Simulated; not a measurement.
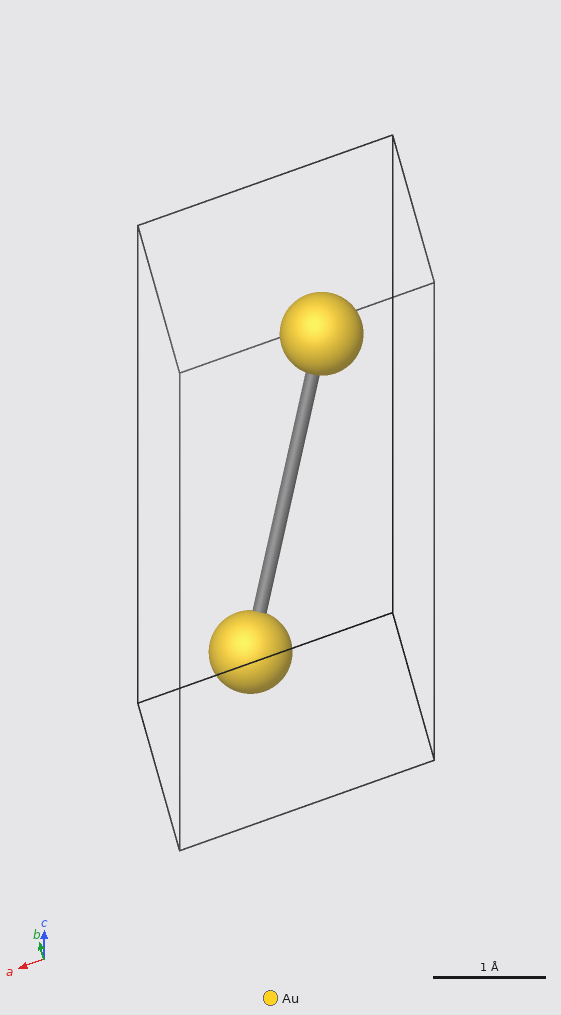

Ball-and-stick representation of a periodic structure, projected from a general direction. One conventional unit cell is framed, with atoms on its boundary repeated.

Cell constants: a = 2.89 Å, b = 2.89 Å, c = 4.85 Å, α = 90.00°, β = 90.00°, γ = 120.00°.

### What is the cell content?

2 (gold), counting shared atoms by their share.

### What space-group symmetry does the structure have?

P6_3/mmc (No. 194), with Au on 2d.

### Which prototype does it follow?

Hexagonal close-packed (Mg type).

### How do the bonded atoms link up through the crystal?

The bonds build a three-dimensional framework.

The initial geometry was a structure listed in the Materials Project, with elements exchanged, so it need not be a known form of the compound. What is shown is the relaxed result from DFT r2SCAN, scalar-relativistic, plane waves, PAW.

Time and hardware: the r2SCAN cell relaxation behind this (6 atoms in its input) took 2.8 min of wall time on one thread of Intel Xeon 6975P-C (Granite Rapids), with a peak memory of 1 GiB. The host was shared, and the program was a development build.
